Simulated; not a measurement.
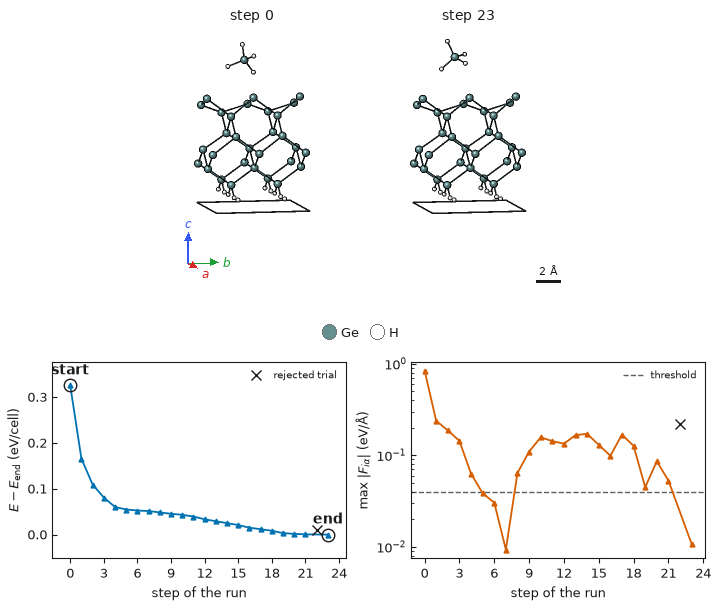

First and last geometry of a constrained relaxation of a slab of composition Ge$_{25}$H$_{12}$ (cut from the Fd-3m phase), with the history of the run. A ball-and-stick model of the cell of the calculation, outlined in the plane, without the vacuum (origin shifted), seen slightly off an axis.

Case: 1 GeH4 a cell, flat, over a top Ge site. The slab is the (1 0 0) face of Ge with GeH4 on it. 12 atoms are held fixed.

All numbers below come from DFT PBE+D3(BJ), scalar-relativistic, plane waves, PAW.

The input:
```yaml
crystal:
  lattice:
    - [8.0601468097, 0.0, 0.0]
    - [0.0, 8.0601468097, 0.0]
    - [0.0, 0.0, 28.593876495]
  atoms:
    - { symbol: Ge, position: [0.5, 0.25, 0.3106730182] }
    - { symbol: Ge, position: [0.5, 0.75, 0.3106730182] }
    - { symbol: Ge, position: [0.0, 0.25, 0.3106730182] }
    - { symbol: Ge, position: [0.0, 0.75, 0.3106730182] }
    - { symbol: Ge, position: [0.5, 0.5, 0.3605034816] }
    - { symbol: Ge, position: [0.5, 0.0, 0.3605034816] }
    - { symbol: Ge, position: [0.0, 0.5, 0.3605034816] }
    - { symbol: Ge, position: [0.0, 0.0, 0.3605034816] }
    - { symbol: Ge, position: [0.75, 0.5, 0.410333945] }
    - { symbol: Ge, position: [0.75, 0.0, 0.410333945] }
    - { symbol: Ge, position: [0.25, 0.5, 0.410333945] }
    - { symbol: Ge, position: [0.25, 0.0, 0.410333945] }
    - { symbol: Ge, position: [0.7625359791, 0.75, 0.4581870047] }
    - { symbol: Ge, position: [0.7625359791, 0.25, 0.4581870047] }
    - { symbol: Ge, position: [0.2437458584, 0.75, 0.462353022] }
    - { symbol: Ge, position: [0.2437458584, 0.25, 0.462353022] }
    - { symbol: Ge, position: [-0.0062783416, 0.75, 0.5149422513] }
    - { symbol: Ge, position: [-0.0062783416, 0.25, 0.5149422513] }
    - { symbol: Ge, position: [0.5042440417, 0.75, 0.5114761449] }
    - { symbol: Ge, position: [0.5042440417, 0.25, 0.5114761449] }
    - { symbol: Ge, position: [0.9475805379, 0.0, 0.5683529384] }
    - { symbol: Ge, position: [0.9475805379, 0.5, 0.5683529384] }
    - { symbol: Ge, position: [0.6490232294, 0.0, 0.5401591468] }
    - { symbol: Ge, position: [0.6490232294, 0.5, 0.5401591468] }
    - { symbol: H, position: [0.349850128, 0.25, 0.2774633282] }
    - { symbol: H, position: [0.349850128, 0.75, 0.2774633282] }
    - { symbol: H, position: [0.8486552847, 0.25, 0.2779474914] }
    - { symbol: H, position: [0.8486552847, 0.75, 0.2779474914] }
    - { symbol: H, position: [0.6523907842, 0.25, 0.278325362] }
    - { symbol: H, position: [0.6523907842, 0.75, 0.278325362] }
    - { symbol: H, position: [0.1511611617, 0.25, 0.2778244784] }
    - { symbol: H, position: [0.1511611617, 0.75, 0.2778244784] }
    - { symbol: Ge, position: [1.0142379075, -0.1114716496, 0.6842239012] }
    - { symbol: H, position: [1.0318345388, -0.2921968912, 0.6663634338] }
    - { symbol: H, position: [1.1860079115, -0.0465727626, 0.7003462343] }
    - { symbol: H, position: [0.8915282403, -0.1071045445, 0.7259496183] }
    - { symbol: H, position: [0.9475805379, 0.0, 0.6442433131] }
basis:
  ecutwfc: 420
kpoints:
  mp_grid: { grid: [3, 3, 1] }
hamiltonian:
  xc: pbe
  dispersion: d3bj
scf:
  occupations: { method: gaussian, width: 0.1 }
output:
  forces: true
  eigenvalues: true
  write_density: true
  write_potential: true
  elf: true
  volumetric_format: npy
relax:
  adjacent_minimum: "off"
  f_tol: 0.04
  max_steps: 100
  constraints: [{ sites: [0, 1, 2, 3, 4, 5, 6, 7, 8, 9, 10, 11] }]
efield:
  axis: 3
  dipole_correction: true
  ramp_width: 0.04
```

Run as
```bash
dft run input.yaml --threads 8 --pin off --max-ram 20480MiB --backend cpu --events-out ev --progress --plain --runs-dir out
```

What do the curves and the structures tell?

It converged. The largest move is that of H37, 1.65 Å at 28° to the normal (+c side). By element the largest moves are H 1.65 Å, Ge 0.54 Å. The cell doesn't change. Near-neighbour distances that change, for instance: Ge33–H34 1.550 → 1.538 Å, Ge13–Ge19 2.580 → 2.586 Å. After 22 accepted moves (23 points after the start) the energy has fallen by 0.325 eV per cell of the calculation. The largest force component left free by the constraints goes from 0.84 to 0.011 eV/Å. The line search rejected the trial step at point 22 of the run, counted from 0. The forces were under the threshold at step 5 (counted from 0), but the run went on from there.

Limits of the set-up: the periodic images lie only 8.1 Å apart, so the values are limited by the cell's size.

Cost: the PBE+D3(BJ) relaxation behind this (37 atoms in its input) took 7.4 min (wall time) on 8 threads of Intel Xeon 6975P-C (Granite Rapids), with a peak memory of 7.7 GiB. The host was shared, and the program was a development build.
